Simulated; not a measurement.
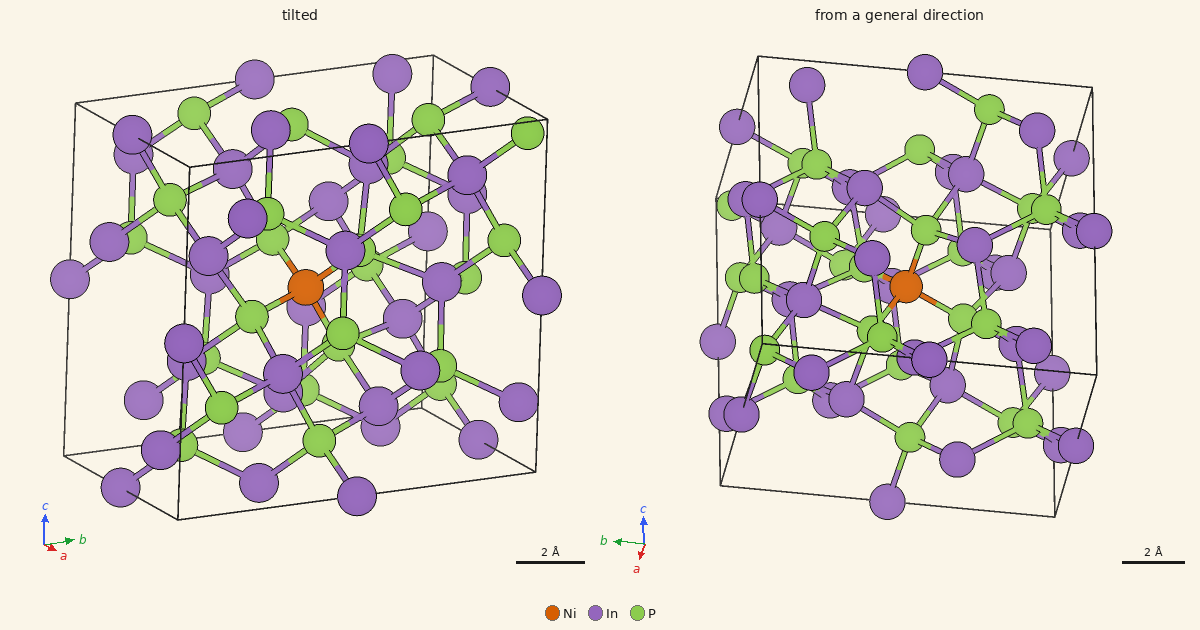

An orthographic ball-and-stick view of the structure, slightly off an axis and from a general direction. The wireframe shows the supercell. The host is InP, in a cell of 48 sites, and the cell carries a charge of +1.

### What imperfection does the supercell contain?

Nickel on an indium site (a substitutional impurity). It is bonded to four P in a tetrahedral arrangement at about 2.3 Å.

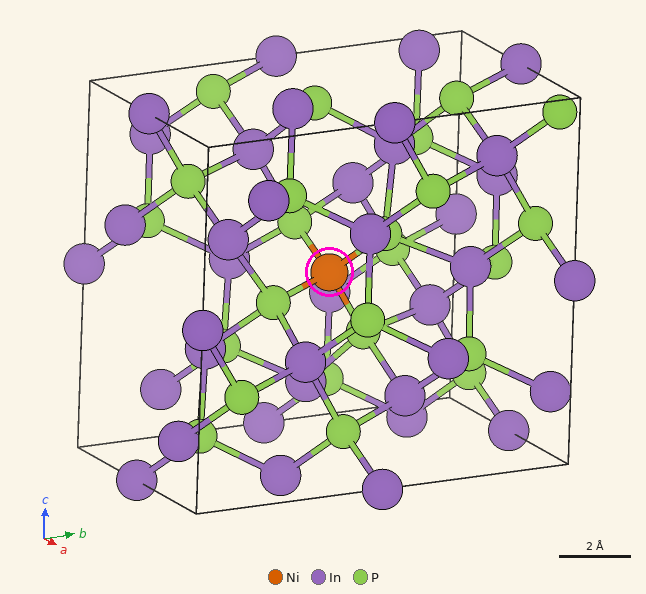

The same cell with a ring at the defect's site.

Provenance: a structure listed in the Materials Project, repeated into a supercell with a point defect put in. Earlier steps of the study may have refined or changed the cell and positions. It was set up as input for a calculation with the program.
